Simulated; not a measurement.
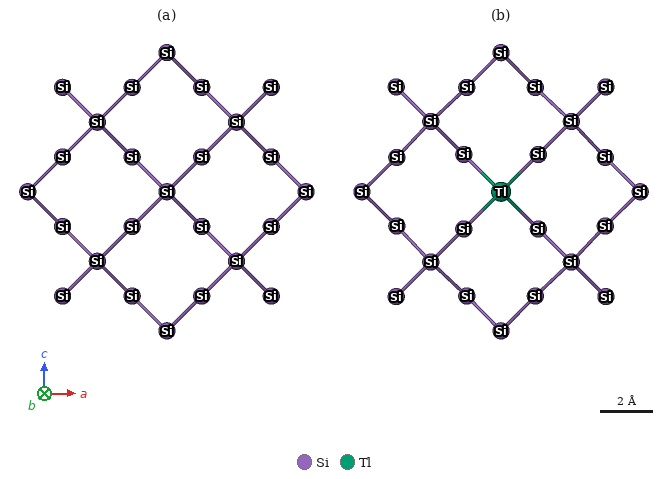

Left: perfect Si. Right: the same region with one point defect, after relaxing the atoms in a supercell of 32 sites. The picture is a ball-and-stick view of the atoms within 6.0 Å of one point, in a slice 5.0 Å thick across the line of sight, seen along the b axis.

Level of theory: DFT PBEsol, scalar-relativistic, plane waves, PAW. Set-up: plane-wave cutoff 420 eV; k-point mesh 3 × 3 × 3; occupations gaussian; smearing width 0.02 eV; no spin polarisation. The cell is small and the k-mesh coarse, so the numbers are rough. A uniform background neutralises the charged cell. The axes drawn are those of the host's conventional cell.

Which defect is it?

Answer. A silicon atom is replaced by thallium.

The charge state of the cell is −1.

What does the relaxation do around it?

Answer. In the host the Si atom has 4 Si at 2.35 Å; the Tl atom ends with 4 Si at 2.52 Å. Of the host's atoms, a silicon atom moves furthest from its site, by 0.17 Å.

Wall times with 32 atoms in the input, where recorded: PBEsol single point, 11 s; PBEsol relaxation, 2.6 min. They ran on 4 threads of Intel Xeon at 2.7 GHz. This isn't a like-for-like benchmark. The machines were shared, so the times are rough. The program was a development build.
